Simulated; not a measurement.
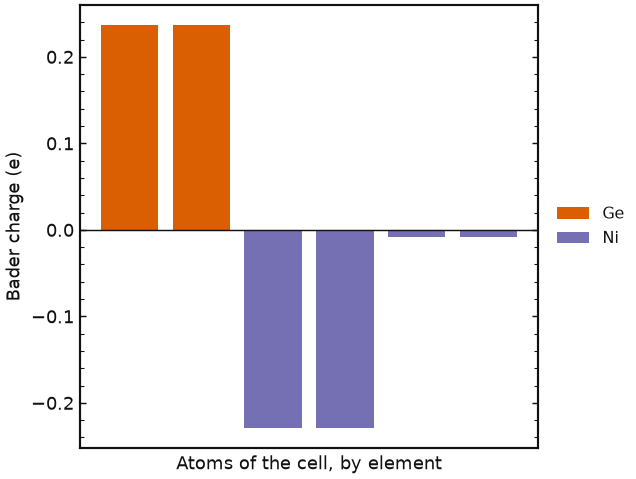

Bader charges of the atoms (positive: electrons lost).

Input of the run:

```
crystal:
  lattice:
    - [3.9719628404, 0.0, 0.0]
    - [-1.9859814202, 3.4398207227, 0.0]
    - [0.0, 0.0, 5.0140594303]
  atoms:
    - { symbol: Ni, position: [0.6666666667, 0.3333333333, 0.25] }
    - { symbol: Ni, position: [0.3333333333, 0.6666666667, 0.75] }
    - { symbol: Ni, position: [0.0, 0.0, 0.0] }
    - { symbol: Ni, position: [0.0, 0.0, 0.5] }
    - { symbol: Ge, position: [0.6666666667, 0.3333333333, 0.75] }
    - { symbol: Ge, position: [0.3333333333, 0.6666666667, 0.25] }
basis:
  ecutwfc: 420
kpoints:
  mp_grid: { grid: [12, 12, 8] }
  band_path:
    path:
      - [[0.0, 0.0, 0.0], [0.5, 0.0, 0.0], [0.33333333, 0.33333333, 0.0], [0.0, 0.0, 0.0], [0.0, 0.0, 0.5], [0.5, 0.0, 0.5], [0.33333333, 0.33333333, 0.5], [0.0, 0.0, 0.5]]
      - [[0.5, 0.0, 0.5], [0.5, 0.0, 0.0]]
      - [[0.33333333, 0.33333333, 0.5], [0.33333333, 0.33333333, 0.0]]
    npoints: 14
hamiltonian:
  xc: pbesol
scf:
  occupations: { method: gaussian, width: 0.1 }
  n_extra_bands: 15
output:
  forces: true
  stress: true
  eigenvalues: true
  populations: true
  dos: { projected: true, de: 0.02, nscf_kmesh: { grid: [18, 18, 12] } }
  bader: true
  write_density: true
  write_potential: true
  elf: true
  volumetric_format: npy
```

Command:
```bash
dft run input.yaml --threads 1 --pin off --max-ram 2560MiB --backend cpu --events-out ev --progress --plain --runs-dir out
```

Q: Which way does charge flow, and how much?

A: The Bader charges are Ge +0.24 e and Ni from −0.23 to −0.01 e. Electrons move from Ge to Ni, 0.5 e a cell.

Q: Are all Ni atoms alike?

A: The charges of the Ni atoms differ by up to 0.22 e, so they sit on unlike sites.

The PBEsol single point behind this (6 atoms in its input) took 70 s of wall time on one thread of AMD EPYC 9R45 (Zen 5), with a peak memory of 0.89 GiB. The host was shared, so the time is rough. The program was a development build.
